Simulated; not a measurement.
# CuI: what the fields show

```
Cu I
1.0
     7.00749    0.00000    0.00000
     0.00000    7.18631    0.00000
     0.00000    0.00000    4.29089
Cu I
4 4
Direct
  0.00000 0.58320 0.75000
  0.50000 0.08320 0.75000
  0.00000 0.41680 0.25000
  0.50000 0.91680 0.25000
  0.00000 0.22119 0.75000
  0.50000 0.72119 0.75000
  0.00000 0.77881 0.25000
  0.50000 0.27881 0.25000
```

Space group Cmcm; a cell that goes back to a database of computed crystals (as listed there, or changed since), not necessarily the ambient phase; started from the database structure prototype, which need not be the ambient phase; changed on purpose from its base cell (uniaxial z strain -0.7%); computed pressure about 3 GPa in this cell; computed without spin polarisation.

All numbers below come from DFT, HSE06, plane waves, PAW.

Core electrons are frozen (PAW), and the valence fields are smoothed inside the atomic spheres.

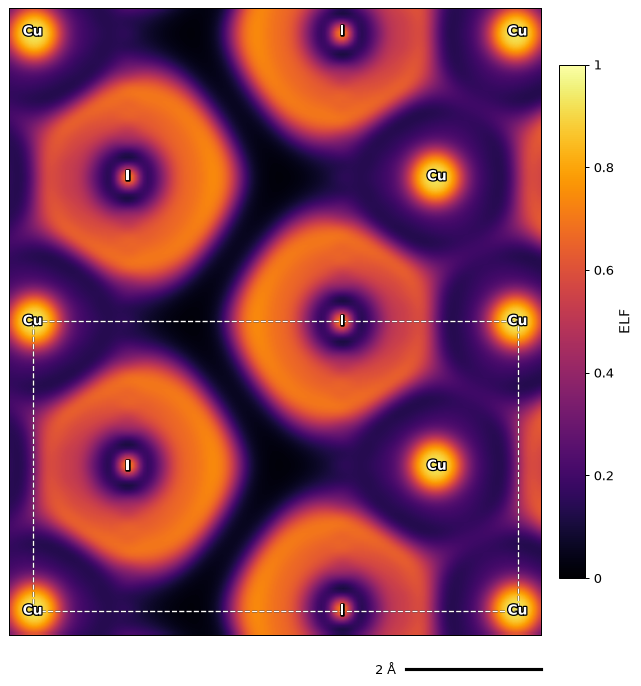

Figure 1. Electron localisation function on the (100) plane of the conventional cell.

Describe what can be read from this map.

Answer.
- Atoms in the plane: Cu and I.
- Cu–I (2.56 Å): the ELF is about 0.55 at the midpoint.
- The features right at Cu lie inside the PAW spheres, where the map follows smoothed inner orbitals and isn't to be read closely.

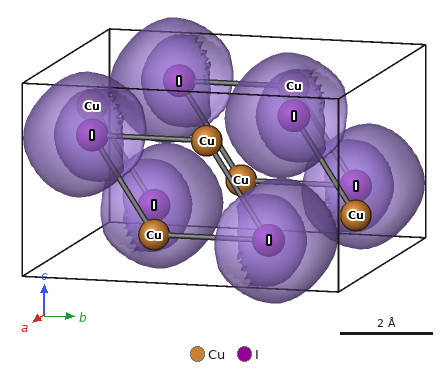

Figure 2. Isosurface of the ELF at 0.65 (purple), seen slightly off an axis. Core shells and regions of very low density are left out. Sticks mark near contacts.

What do the ELF domains correspond to?

Answer. The surface consists of four regions wrapped around I (the valence shell of each), counted in one cell of 8 atoms. Regions shared between cells count once.

Metal or insulator at this level of theory?

Answer. It is gapped, with a Kohn–Sham gap of 2.2 eV on the k-point mesh, an upper bound to the gap of this method.

Timing: the HSE06 single point behind this (4 atoms in its input) took 2.7 min on 4 threads of Arm Neoverse N1, with a peak memory of 2.3 GiB. The command was `dft run input.yaml --threads 4 --pin off --max-ram 4608MiB --backend cpu --events-out ev --progress --plain --runs-dir out`. The host was shared, and the program was a development build.
